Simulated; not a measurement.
# Calculations on In2Bi

### Relaxation

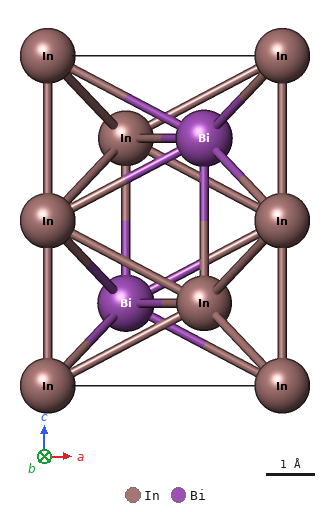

A crystal of In2Bi (set up in P6_3/mmc), before the relaxation. Style: ball-and-stick. Shown: the cell of the calculation, along the b axis.

Case: volume × 1.10, shape and atoms relaxed.

All numbers below come from DFT PBE, scalar-relativistic, plane waves, PAW.

The input:
```yaml
crystal:
  lattice:
    - [5.7146039394, 0.0, 0.0]
    - [-2.8573019697, 4.9489921841, 0.0]
    - [0.0, 0.0, 6.9608174943]
  atoms:
    - { symbol: In, position: [0.0, 0.0, 0.0] }
    - { symbol: In, position: [0.0, 0.0, 0.5] }
    - { symbol: In, position: [0.3333333333, 0.6666666667, 0.75] }
    - { symbol: In, position: [0.6666666667, 0.3333333333, 0.25] }
    - { symbol: Bi, position: [0.3333333333, 0.6666666667, 0.25] }
    - { symbol: Bi, position: [0.6666666667, 0.3333333333, 0.75] }
basis:
  ecutwfc: 420
kpoints:
  mp_grid: { grid: [9, 9, 6] }
hamiltonian:
  xc: pbe
scf:
  occupations: { method: gaussian, width: 0.1 }
output:
  forces: true
  stress: true
  eigenvalues: true
relax:
  adjacent_minimum: "off"
  f_tol: 0.01
  max_steps: 30
  cell: { stress_tol: 0.1, fix: [volume] }
```

Launched with:
```bash
dft run input.yaml --threads 1 --pin off --max-ram 2560MiB --backend cpu --events-out ev --progress --plain --runs-dir out
```

Q: What does the optimiser find from here?

A: After 2 accepted moves (3 points after the start) the energy has fallen by 1.8 meV per cell of the calculation. All forces vanish by symmetry, so only the cell relaxes. Pressure: −2.73 GPa at the start and −2.69 GPa at the end. The SCF was repeated once at an unchanged geometry on a basis and grid sized afresh for the cell, which shifted the energy by less than 0.05 meV per cell of the calculation at most. No atom moves by more than 0.005 Å relative to the cell. The drawn cell changes at constant volume: a = b 5.715 → 5.677 Å (−0.7 %), c 6.961 → 7.052 Å (+1.3 %). Some distances before and after: In1–In2 3.480 → 3.526 Å, In3–Bi5 3.480 → 3.526 Å, In3–Bi6 3.299 → 3.278 Å, In1–In3 3.730 → 3.722 Å. The space group stays P6_3/mmc (No. 194).

After the run, drawn alike:

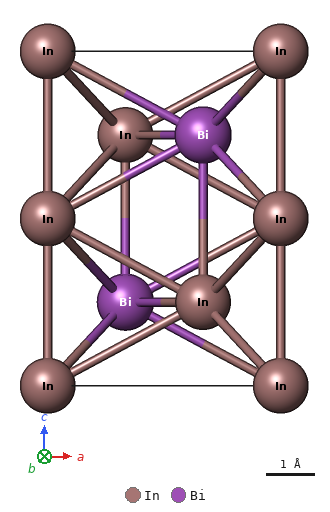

### Relaxation

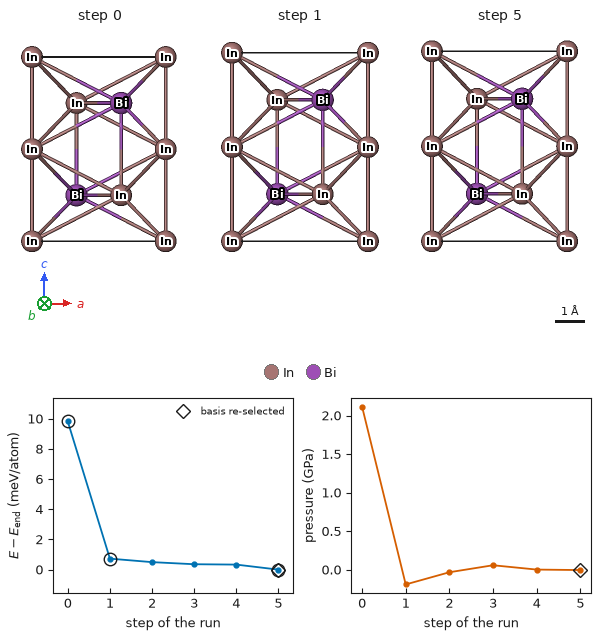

Frames of a relaxation of a crystal of In2Bi (set up in P6_3/mmc), marked on the history of the run. A ball-and-stick model of the cell of the calculation, seen along the b axis.

Computed with DFT PBE, scalar-relativistic, plane waves, PAW. (plane-wave cutoff 420 eV; k-point mesh 9 × 9 × 6; occupations gaussian; smearing width 0.1 eV; no spin polarisation; cell and atoms relaxed; force threshold 0.005 eV/Å; at most 80 steps)

### What happens along the run?

The atoms keep their places relative to the cell (all moves are under 0.005 Å). The drawn cell changes as follows: a = b 5.476 → 5.536 Å (+1.1 %), c 6.540 → 6.743 Å (+3.1 %); the volume changes by +5.4 %. Among the contacts that change: Bi–In 3.270 → 3.372 Å, In–In 3.270 → 3.372 Å, In–In 3.559 → 3.613 Å, Bi–In 3.559 → 3.613 Å. The space group stays P6_3/mmc (No. 194). After 4 accepted moves (5 points after the start) the energy has fallen by 9.8 meV per atom. All forces vanish by symmetry, so only the cell relaxes. Pressure: 2.12 GPa at the start and 0.00 GPa at the end. The SCF was repeated once at an unchanged geometry on a basis and grid sized afresh for the cell, which shifted the energy by 0.3 meV per atom at most. Cost: 2.4 min on 1 thread of Arm Neoverse V2, with other jobs on the host, peak memory 0.62 GiB. From step 0 to 1: volume +5.9 %, energy −9.1 meV per atom. From step 1 to 5: volume −0.5 %, energy −0.7 meV per atom.

### A change

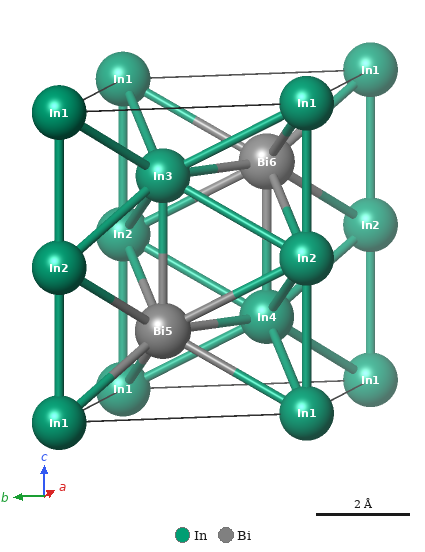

The starting point is solid In2Bi (set up in P6_3/mmc). Style: ball-and-stick. Shown: the cell of the calculation, from a free direction.

All numbers below come from an electronic-structure code, DFT PBE, scalar-relativistic, plane waves, PAW. Settings: plane-wave cutoff 420 eV; k-point mesh 9 × 9 × 6; occupations gaussian; smearing width 0.1 eV; no spin polarisation.

Now this is done to it. The volume is changed by +10.0 %. The cell's shape and the atoms are relaxed at that volume.

Input file:

The input is the one shown above.

### What is the effect?

Cell: a = b 5.536 → 5.677 Å (+2.6 %), c 6.743 → 7.052 Å (+4.6 %). Volume +10.0 %. The atoms keep their places relative to the cell (all moves are under 0.005 Å). Among the bonded contacts that change: Bi–In 3.372 → 3.526 Å, In–In 3.372 → 3.526 Å, In–In 3.613 → 3.722 Å, Bi–In 3.613 → 3.722 Å. The space group stays P6_3/mmc (No. 194). The energy rises by 27.4 meV per atom. Pressure: 0.0 GPa before, −2.7 GPa after.

The changed structure in the same view:

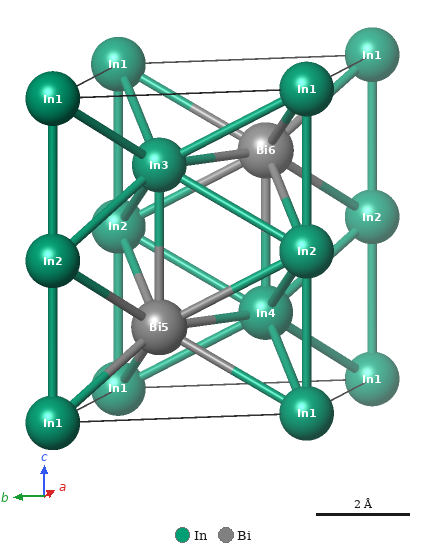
